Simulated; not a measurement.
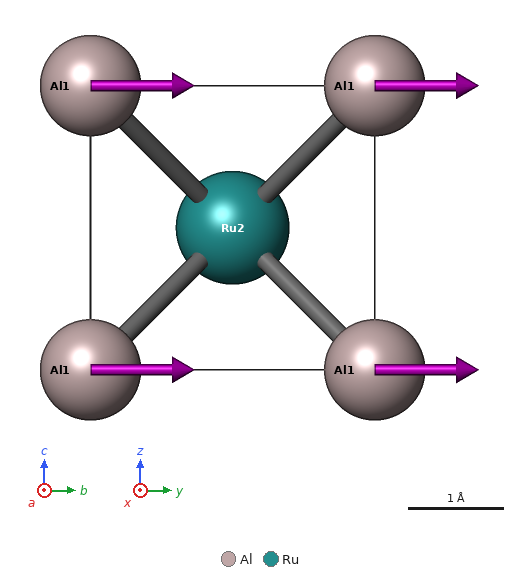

Energy scan for solid AlRu (Pm-3m), in which the whole Al sublattice is shifted rigidly, along Cartesian [0 1 0], all else fixed. The picture shows the reference cell. The purple arrows give the direction of positive displacement. The picture is a ball-and-stick view of the cell of the calculation, seen along the a axis.

The calculation used DFT PBE, scalar-relativistic, plane waves, PAW. Set-up: plane-wave cutoff 420 eV; k-point mesh 16 × 16 × 16; occupations gaussian; smearing width 0.15 eV; no spin polarisation. Energies (free energies at the smearing named) are counted from the cell as listed in its source, which wasn't relaxed.

```
Al Ru
1.0
     2.99160    0.00000    0.00000
     0.00000    2.99160    0.00000
     0.00000    0.00000    2.99160
Al Ru
1 1
Direct
  0.00000 0.00000 0.00000
  0.50000 0.50000 0.50000
```

What energies does the calculation give (the displacement: −0.1000, −0.0750, −0.0500, −0.0250, 0.0000, 0.0125, 0.0250, 0.0375, 0.0500, 0.0625, 0.0750, 0.0875, 0.1000 Å)?

Answer.
```
displacement (Å)  E − E(ref) (meV/cell)
         −0.1000                   38.9
         −0.0750                   21.9
         −0.0500                    9.7
         −0.0250                    2.4
          0.0000                    0.0
          0.0125                    0.6
          0.0250                    2.4
          0.0375                    5.5
          0.0500                    9.7
          0.0625                   15.2
          0.0750                   21.9
          0.0875                   29.8
          0.1000                   38.9
```

Points that are alike by symmetry were computed once.

Of the computed points the lowest is at the displacement 0.00 Å, 0.0 meV/cell. At the ends of the scan the energy is 38.9 meV/cell (−0.10 Å) and 38.9 meV/cell (0.10 Å). A fit over the points gives a curvature at zero of about 7.8 eV/Å² per cell. The well is symmetric. At the highest point the shortest interatomic distance is 2.53 Å, against 2.59 Å in the reference. The distortion takes the space group from Pm-3m to P4mm.

The computed profile (hollow markers are points alike by symmetry):

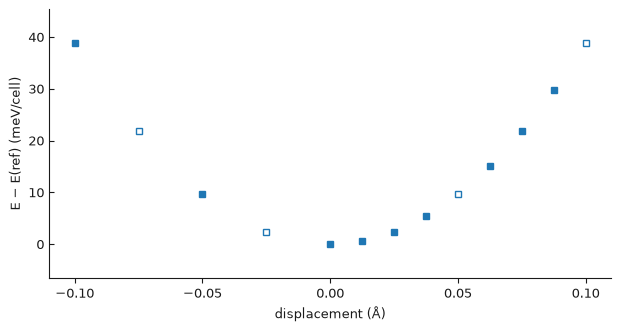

Timing: 9 of the runs behind this (PBE single point; inputs of 2 atoms) needed 3.1 to 9.8 s of wall time each (median 7.1 s), on one thread of Intel Xeon Platinum 8488C (Sapphire Rapids) or Intel Xeon at 2.7 GHz. Launch command: `dft run input.yaml --threads 1 --pin off --max-ram 2560MiB --backend cpu --events-out ev --progress --plain --runs-dir out`. The hosts were shared, and the program was a development build.
